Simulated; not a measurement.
Single-point calculation of KCrO₂

System: KCrO₂ (4 atoms in the cell).
Method: DFT, PBE, all-electron PAW with datasets made for the crystal, scalar-relativistic.

The structure derives from an entry of the Crystallography Open Database. It belongs to a series of runs on one base structure; here: anisotropy by the force theorem, datasets made for the crystal.

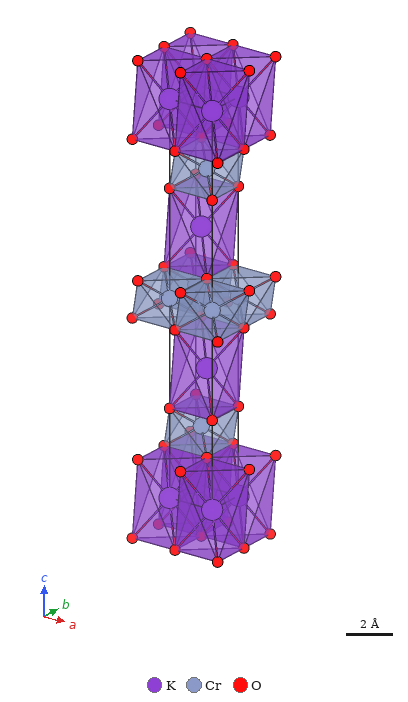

The structure as given in the input (polyhedral view of the cell 3 times as large as that of the calculation, set on its symmetry axes, seen slightly off an axis; polyhedra are completed across the faces of the cell). An atom can appear more than once, as a periodic image.

**Input file**
```yaml
crystal:
  lattice:
    - [1.522125, 0.8787992785, 5.9640666667]
    - [-1.522125, 0.8787992785, 5.9640666667]
    - [0.0, -1.757598557, 5.9640666667]
  atoms:
    - { symbol: K, position: [0.0, 0.0, 0.0] }
    - { symbol: Cr, position: [0.5, 0.5, 0.5], spin: 2.4 }
    - { symbol: O, position: [0.2241, 0.2241, 0.2241] }
    - { symbol: O, position: [0.7759, 0.7759, 0.7759] }
magnetization:
  spin_polarized: true
kpoints:
  mp_grid: { grid: [12, 12, 12] }
scf:
  occupations: { method: fermi_dirac, width: 0.025 }
  lower_state_search: "off"
hamiltonian:
  xc: pbe
  pseudopotentials: { kind: all_electron, datasets: crystal }
output:
  eigenvalues: false
  eigenstates:
    nscf_kmesh: { grid: [17, 17, 17] }
    top_band: c45
    magnetocrystalline_anisotropy:
      directions: [[0.0, 0.0, 1.0], [1.0, 0.0, 0.0], [0.8660254, 0.5, 0.0]]
```

Machine: 2 threads of Arm Neoverse V2, 24 GiB of memory available, shared host.

Command:
```bash
dft run input.yaml --threads 2 --pin off --max-ram 6144MiB --backend cpu --events-out ev --progress --plain --runs-dir out
```

**What the program printed**
```
settings of this run that can trade accuracy for cost: output.eigenvalues: false. Do not mix this run's numbers with those of runs without the same settings; the input reference describes each key
basis.fft_grid_basis auto: the FFT boxes are laid along the combinations [[1, 0, -1], [0, 1, -1], [0, 0, 1]] of the cell's own vectors, 3.044, 3.044 and 6.218 Å long. The dense box has 24×24×45 points. Along the cell's own vectors, as sized, it would have 45×45×45, 3.52 times as many. Of the 12 symmetry operations that the crystal satisfies within crystal.symmetry.tolerance (time reversal apart; of a slab, those that keep its plane) the dense box along the cell's own vectors carries 12, and the one as laid loses 8 of those. basis.fft_grid_basis: typed keeps the cell's own vectors: state it where this run's energies or levels are differenced outside the engine with another run's, or held beside a run that keeps those vectors.
hamiltonian.pseudopotentials.datasets: crystal makes datasets for this crystal and solves the spheres of its atoms anew in each pass: cutoff 490.0 eV, the density's 1960.0 eV; recipe ad45b7edf6b5.33, for an error of 0.50 meV an atom under PBE, 2.0 meV for the cell; an energy difference from a run of another recipe may be off by several times the error for the cell, under r2SCAN by more, where some 0.1 meV an atom stays at smaller errors; in a run that uses the all-electron wave functions in the spheres, carries its plane waves along with the cell (elastic.basis: deformed) or is on a recipe of such a run or, without exact exchange, of a hybrid, they include no finite-basis correction of the energy (for plane waves above the cutoff): energies differ from those of runs with it by up to 1.1 meV an atom at a dataset_error of 0.2 meV (4 under r2SCAN), and by more at a larger error or with an open f shell (one dataset_recipe, of a run without it, keeps both alike, but for a hybrid, which always has it); O in spheres of 0.931 Å, 6 of its electrons in bands; K in spheres of 1.376 Å, 9 of its electrons in bands; Cr in spheres of 1.101 Å, 14 of its electrons in bands
band count auto-derived: 24 (N_el = 35.0; filled up to band 18; 23 by the electrons, moments and atoms)
Engine: dft, aarch64-unknown-linux-gnu
Pseudopotentials: kind: all_electron
Pseudopotential: K, paw, valence charge 9, recommended cutoff 490 eV (normal), crystal/all_electron/pbe/scalar/gaussian/K, Koelling and Harmon's equation, gaussian nucleus
Pseudopotential: Cr, paw, valence charge 14, recommended cutoff 490 eV (normal), crystal/all_electron/pbe/scalar/gaussian/Cr, Koelling and Harmon's equation, gaussian nucleus
Pseudopotential: O, paw, valence charge 6, recommended cutoff 490 eV (normal), crystal/all_electron/pbe/scalar/gaussian/O, Koelling and Harmon's equation, gaussian nucleus
Functional definition: PBE
  parameter kappa = 0.804
  parameter beta = 0.06672455060314922
  exchange = pbe_x(kappa = kappa, mu = beta*pi^2/3)
  correlation = pbe_c(beta = beta)
Error: memory limit exceeded: the `nscf pass` phase of `eigenstates` needs 9.85 GiB against the run's memory maximum of 6.00 GiB; largest carriers: site augmentations 7.36 GiB, wavefunctions 1.22 GiB, ion tables 0.62 GiB, unmodelled-tail allowance 0.30 GiB, source scf tables 0.27 GiB; a later phase of this entry needs more than this one; wavefunction blocks cannot be spilled: a non-self-consistent pass keeps every wavefunction block in memory
with nothing else changed it takes a maximum of at least 9.85 GiB, with nothing to spare, and 10.84 GiB leaves up to a tenth: --max-ram 10.84GiB where that set the maximum, else more of the term that did, and with no share typed, where 10.84 GiB is over 0.88 of the host's memory or its container's limit, a share of 0.88 or more that holds the maximum too (--max-ram-frac F), where one does; The budget is ten elevenths of this run's memory maximum, which was set by `override`, `--max-ram`. Only more of that lifts it, as far as the next of its terms, where there is one: `probe`, the memory found free on the host or within its container's limit (plus what this process already holds); `hard-limit-fraction`, `--max-ram-frac`'s share of the host's memory or its container's limit, at most the whole. Or run on fewer --threads (every phase holds memory for each worker), or reduce the deck (k-points, bands, cutoff, basis.xc_grid; a resume cannot: its deck is fixed); --dry-run prints the memory plan (there is none under scf.eigensolver.kind: dense, nor of a phonons: deck that is refused for the q-mesh of its integrals; under relax.cell it leaves out what runs after the relaxation; the manual's page Python interface lists what else it leaves out, under The engine at run.memory_plan())
`eigenstates` follows the SCF: where the deck gives it k-points, a mesh or a band count of its own, those are what to reduce (not on a resume, whose deck is fixed)
```

**What the run reported**

```csv
quantity,value
outcome,refused by the program
space group (tolerance 0.01 Å),R-3m (166)
```

**What went wrong**

The program refused the input: “memory limit exceeded: the `nscf pass` phase of `eigenstates` needs 9.85 GiB against the run's memory maximum of 6.00 GiB; largest carriers: site augmentations 7.36 GiB, wavefunctions 1.22 GiB, ion tables 0.62 GiB, unmodelled-tail allowance 0.30 GiB, source scf tables 0.27 GiB; a later phase of this entry needs more than this one …”

The run behind this (4 atoms in its input) lasted 1.1 s of wall time on 2 threads of Arm Neoverse V2. The machine was shared with other jobs. The program was a development build.
